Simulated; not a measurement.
Take the following structure.

```
CELL_PARAMETERS angstrom
6.68700 0.00000 0.00000
0.00000 6.68700 0.00000
0.00000 0.00000 6.68700
ATOMIC_POSITIONS crystal
Li 0.50748 0.00000 0.00000
Li 0.75000 0.25000 0.25000
Li 0.00748 0.50000 0.00000
Li 0.25000 0.75000 0.25000
Li 0.00748 0.00000 0.50000
Li 0.25000 0.25000 0.75000
Li 0.50748 0.50000 0.50000
Li 0.25000 0.25000 0.25000
Li 0.75000 0.75000 0.75000
Pb 0.00000 0.00000 0.00000
Li 0.75000 0.75000 0.25000
Pb 0.50000 0.50000 0.00000
Li 0.75000 0.25000 0.75000
Pb 0.50000 0.00000 0.50000
Li 0.25000 0.75000 0.75000
Pb 0.00000 0.50000 0.50000
```

What would you see if this were drawn?

The solid is Li₃Pb. Strictly the space group is I4mm (No. 107, within 0.01 Å). It is a distorted form of a face-centred cubic structure, space group Fm-3m (No. 225) within 0.25 Å: D0₃ (BiF₃ or Fe₃Al type). Counting shared atoms by their share gives 12 Li, 4 Pb, or 16 atoms.

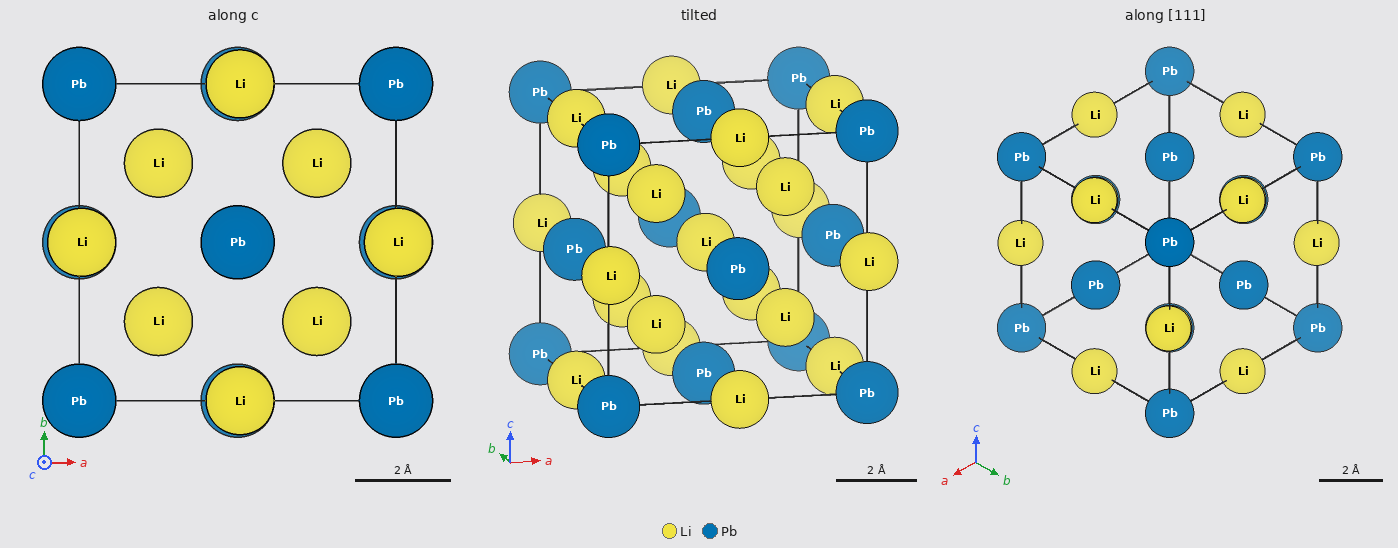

Drawn in the spheres-only manner and seen along the c axis, slightly off an axis and along [111]. The lines enclose the drawn cell (a repeat of the simulation cell); boundary atoms appear with their images. Colours: lithium yellow, lead blue.

It goes back to a structure as deposited in the Crystallography Open Database. Earlier steps of the study may have refined or changed the cell and positions. It was set up as input for a calculation with the program.

Cost: the r2SCAN single point behind this (4 atoms in its input) was stopped at its time limit after 9.4 s of wall time on one thread (processor not recorded). Command: `dft run input.yaml --threads 1 --pin off --max-ram 1331MiB --backend cpu --events-out ev --progress --plain --runs-dir out`. The program was a development build.
